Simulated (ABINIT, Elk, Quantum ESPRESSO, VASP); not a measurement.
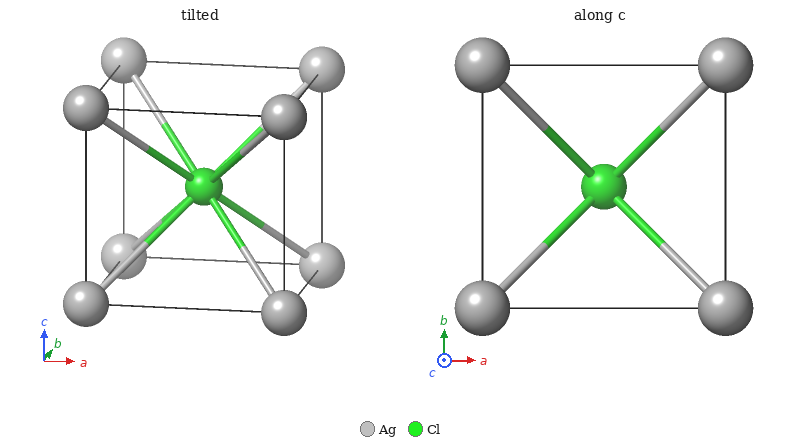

AgCl, caesium chloride (CsCl, B2) type, space group Pm-3m (No. 221), a = 3.434 Å, b = 3.434 Å, c = 3.434 Å, α = 90.00°, β = 90.00°, γ = 90.00°. Crystal structure, ball-and-stick style, seen slightly off an axis and along the c axis. The wireframe shows the conventional unit cell. The cell is a structure listed in the Materials Project. Other forms of this composition are known.

One fixed geometry in four programs or potential sets. Alike in all runs: functional PBE; k mesh 8 × 8 × 8 on the run's cell of 2 atoms; occupations fermi-dirac, width 0.05 eV; no spin polarisation; no spin-orbit coupling. A dash marks a pressure that wasn't computed or isn't reliable.

| program | gap (eV) | pressure (GPa) |
| --- | --- | --- |
| VASP (PBE potentials, release 64 Ag, Cl) | 0.57 | -0.3 |
| ABINIT (JTH PAW PBE v2.0) | ? | ? |
| Quantum ESPRESSO (SSSP 1.3 efficiency) | 0.62 | -0.2 |
| Elk (all-electron) | 0.57 | - |

### Estimate the row of ABINIT (JTH PAW PBE v2.0).

A gap of 0.57 eV and a pressure of -0.2 GPa. The other rows span 0.57 to 0.62 eV and -0.3 to -0.2 GPa.

### Is this cell larger or smaller than the equilibrium cell of this functional?

Neither by much: all pressures given lie within 0.3 GPa of zero (-0.3 to -0.2 GPa), near the error of finite cutoffs.

Gaps are the least found on the k-mesh, which can miss the band edges. Plane-wave pressures hold the error of each finite cutoff.

Wall time with 2 atoms in the input: PBE single point in Quantum ESPRESSO, 24 s on one thread. The hosts were shared, so the times are rough. The version of Quantum ESPRESSO was 7.5.
